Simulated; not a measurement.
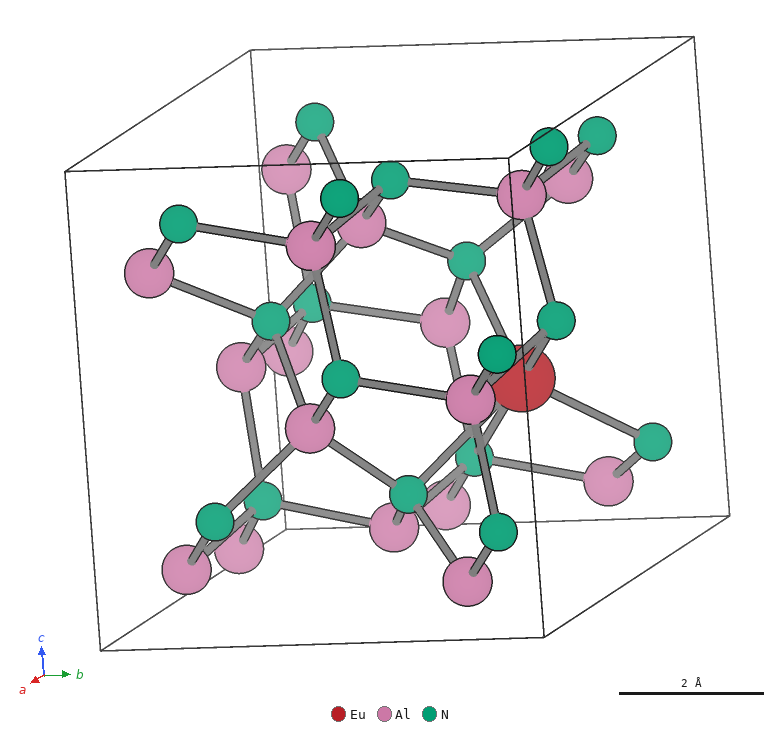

We look at a ball-and-stick model of the crystal slightly off an axis. Lines trace the edges of the simulation cell. Cell: a = 7.387 Å, b = 7.387 Å, c = 7.387 Å, α = 78.93°, β = 78.93°, γ = 78.93°.

In words:

Chemical formula EuAl₁₇N₁₈. The atoms follow space group R3m (No. 160); the Bravais lattice is rhombohedral (trigonal R). In the cell are 1 Eu, 17 Al, 18 N, which makes 1 formula unit. Each Al is bonded to four N in a distorted tetrahedral arrangement at about 1.8 to 2.0 Å. The bonds build a three-dimensional framework.

The model was built from a structure listed in the Materials Project, repeated into a supercell with a point defect put in. The atoms were relaxed in a fixed cell with the program, DFT PBE+U, scalar-relativistic, plane waves, PAW.

The PBE+U relaxation behind this (36 atoms in its input) needed 69 s of wall time on 8 threads of Intel Xeon at 2.5 GHz (Skylake/Cascade Lake), with a peak memory of 1.3 GiB. The host was shared with other jobs. The program was a development build.
